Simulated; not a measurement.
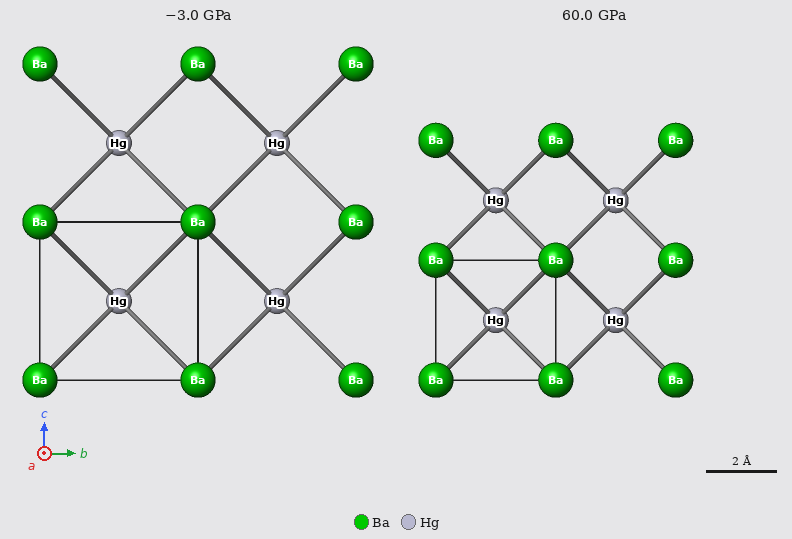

A crystal of BaHg (set up in Pm-3m), relaxed (cell and atoms) at several target pressures. The picture shows the first and the last member. A ball-and-stick model of the cell of the calculation, repeated 1 × 2 × 2 with one cell outlined, seen along the a axis.

Computed with an electronic-structure code: DFT PBE, scalar-relativistic, plane waves, PAW. Settings: plane-wave cutoff 420 eV; k-point mesh 10 × 10 × 10 at −3.0 to 8.0, 12 × 12 × 12 at 15.0 to 60.0 GPa; occupations gaussian; smearing width 0.1 eV; no spin polarisation; cell and atoms relaxed; force threshold 0.008 eV/Å.

```csv
pressure (GPa),volume (Å³/atom),a (Å)
−3.0,46.118,4.518
0.0,37.168,4.205
3.0,33.453,4.060
8.0,30.065,3.918
15.0,27.202,3.789
30.0,?,?
60.0,20.116,3.427
```

One row is withheld. What does the calculation give there?

Murnaghan's form V = V₀(1 + B′P/B₀)^(−1/B′), with V₀ = 37.168 Å³ from the row at zero pressure, fits the other rows with B₀ = 21.5 GPa and B′ = 4.29 (largest miss 0.336 Å³). At 30.0 GPa it gives 37.168 × (1 + 4.29 × 30.0/21.5)^(−1/4.29) = 23.625 Å³ per atom. The calculation gives 23.682 Å³/atom (a = 3.618 Å). The estimate is 0.057 Å³/atom too low. From the first member to the last: Ba–Ba 4.518 → 3.427 Å, Ba–Hg 3.913 → 2.967 Å.

The whole series:

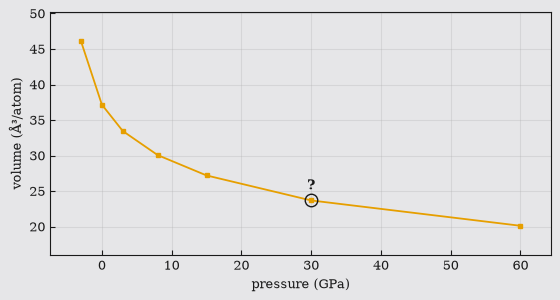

Timing: 7 of the runs behind this (inputs of 2 atoms) needed 20 to 38 s of wall time each (median 23 s), on one thread (processor not recorded). Among them: PBE cell relaxation, 22 s. The program was a development build.
